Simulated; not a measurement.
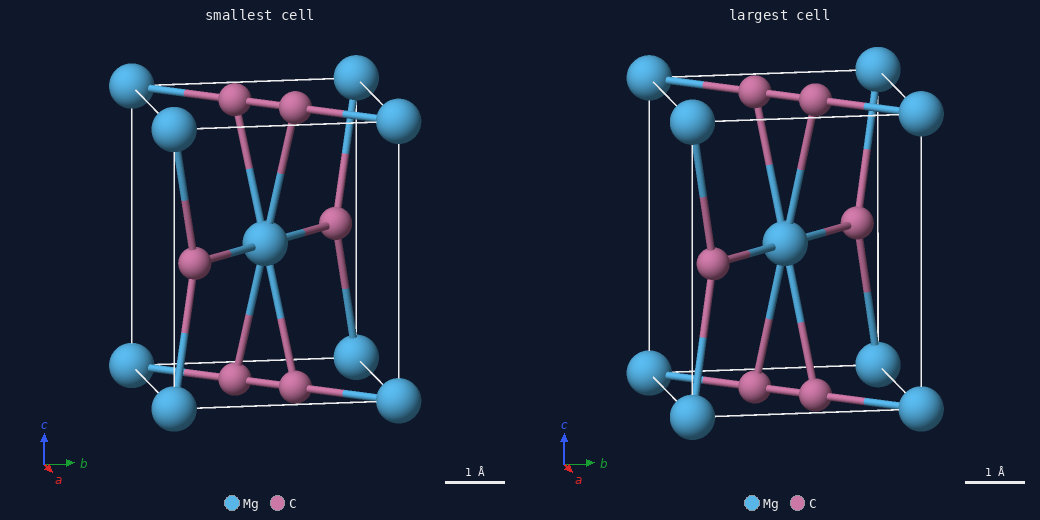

MgC2, space group P4₂/mnm (No. 136), relaxed (cell and atoms, zero pressure) with four functionals; the smallest and the largest of the relaxed conventional cells are drawn to one scale (sticks follow a distance rule). The start was a structure listed in the Materials Project. It needn't be the stable form of this composition.

Alike in all runs: unnamed code; potentials built-in PAW; cutoff 420 eV; k mesh 5 × 5 × 5 on the run's cell of 6 atoms; occupations fermi-dirac, width 0.05 eV; no spin polarisation; no spin-orbit coupling.

| level | volume (Å³/atom) | a (Å) | c (Å) | gap (eV) |
| --- | --- | --- | --- | --- |
| revPBE | ? | ? | ? | ? |
| BLYP | 13.34 | 3.956 | 5.113 | 3.02 |
| LDA | 12.17 | 3.884 | 4.841 | 2.34 |
| PBE | 12.95 | 3.947 | 4.987 | 2.66 |

> Fill in the row of revPBE.

Volume 13.29 Å³/atom; a 3.973 Å; c 5.051 Å; gap 2.78 eV. That is between PBE and BLYP in volume.

> Order the levels by the relaxed volume, smallest first.

LDA (12.17 Å³/atom), PBE (12.95 Å³/atom), revPBE (13.29 Å³/atom), BLYP (13.34 Å³/atom). Rows within a few tenths of a per cent can't be told apart.

Gaps are the least found on the k-mesh, which misses some points of high symmetry; where the band edges lie there, the true gap is smaller, at times by an eV.

Caveat: the plane-wave basis is chosen anew once the cell has moved, so the energies of steps on either side of that aren't comparable; semilocal functionals give gaps below the measured ones.

Wall time of the runs with 6 atoms in the input: PBE cell relaxation, 4.8 s; LDA cell relaxation, 7.1 s; revPBE cell relaxation, 7.5 s; BLYP cell relaxation, 11 s. They ran on 2 threads of Intel Xeon at 2.7 GHz. Launch command: `dft run input.yaml --threads 2 --pin off --max-ram 5632MiB --backend cpu --events-out ev --progress --plain --runs-dir out`. This isn't a like-for-like benchmark. The hosts were shared, and the program was a development build.
